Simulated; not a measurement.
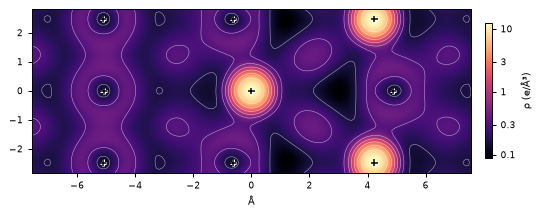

The valence charge density (pseudo) on a plane through atoms (crosses mark nuclei in the plane).

Computed with DFT PBE, scalar-relativistic, plane waves, PAW.

Candidates:
A. Ti (slab), a = 2.82 Å, b = 2.82 Å, c = 19.83 Å, α = 90.00°, β = 90.00°, γ = 109.47°. Computed without spin polarisation; PAW files of the earlier set (soft_1).
B. TiSi2, a = 3.48 Å, b = 14.43 Å, c = 3.52 Å, α = 90.00°, β = 90.00°, γ = 90.00°. Space group Cmcm; a cell that goes back to a database of computed crystals (as listed there, or changed since), not necessarily the ambient phase; not relaxed (largest force 0.6 eV/Å); computed without spin polarisation; PAW files of the earlier set (soft_1).
C. ZrO2, a = 5.12 Å, b = 5.12 Å, c = 5.12 Å, α = 90.00°, β = 90.00°, γ = 90.00°. Space group Fm-3m; PAW files of the earlier set (soft_1).

> Which system is this?

Candidate B: TiSi2 on the (101) plane of the conventional cell, which holds Ti and Si. Si–Si (2.47 Å): ρ is about 0.42 e/Å³ halfway. Ti–Si (2.56 Å): ρ is about 0.33 e/Å³ halfway.

Wall times: PBE cell relaxation (3 atoms), 11 s on one thread; PBE single point (2 runs, 3 to 6 atoms), 14 to 22 s each on 1 to 4 threads. They ran on various AMD EPYC and Arm Neoverse processors. This isn't a like-for-like benchmark. The hosts were shared with other jobs. The program was a development build.
